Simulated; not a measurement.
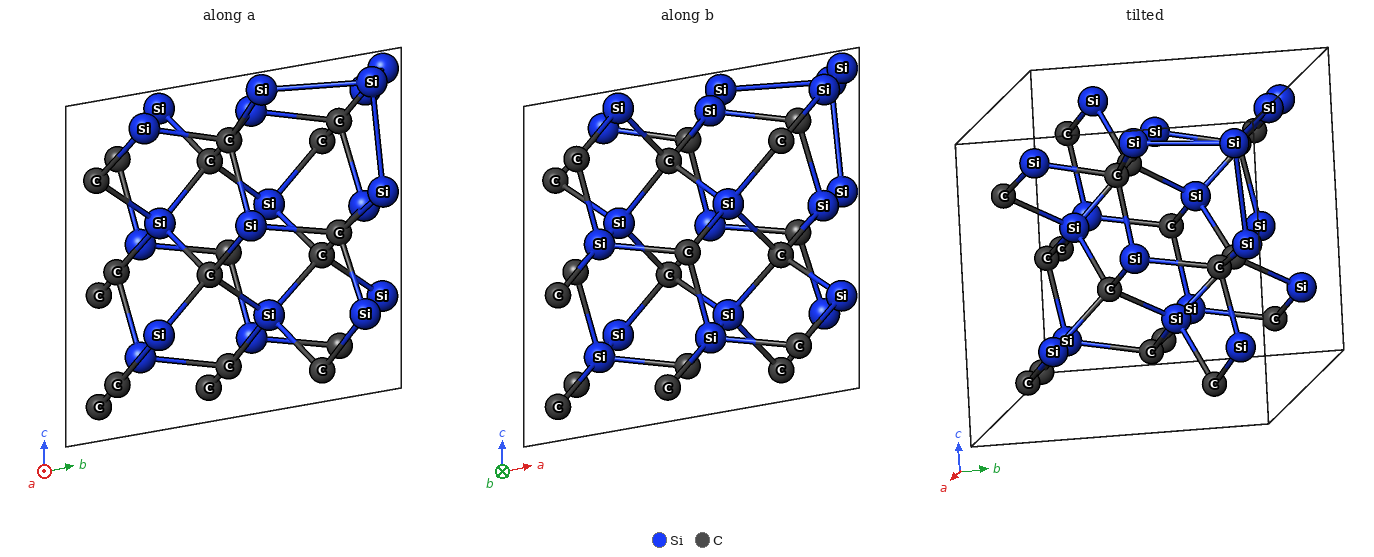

View along the a axis, along the b axis and slightly off an axis, drawn as a ball-and-stick model. The lines enclose the simulation cell; boundary atoms appear with their images.

Lattice: a = 7.378 Å, b = 7.378 Å, c = 7.378 Å, α = 77.90°, β = 77.90°, γ = 77.90°.

The composition is Si19C18.

Question: Which of the Bravais lattices applies?

Answer: Rhombohedral (trigonal R) lattice; the crystal system is trigonal.

Question: How far does the bonding extend?

Answer: The bonds build a three-dimensional framework.

Origin of the cell: a structure listed in the Materials Project, repeated into a supercell with a point defect put in. The atoms were relaxed in a fixed cell with the program, DFT PBE, scalar-relativistic, plane waves, PAW.

Cost: the PBE relaxation behind this (37 atoms in its input) took 80 s of wall time on 4 threads of Intel Xeon Platinum 8259CL (Skylake/Cascade Lake), with a peak memory of 1.2 GiB. The host was shared with other jobs. The program was a development build.
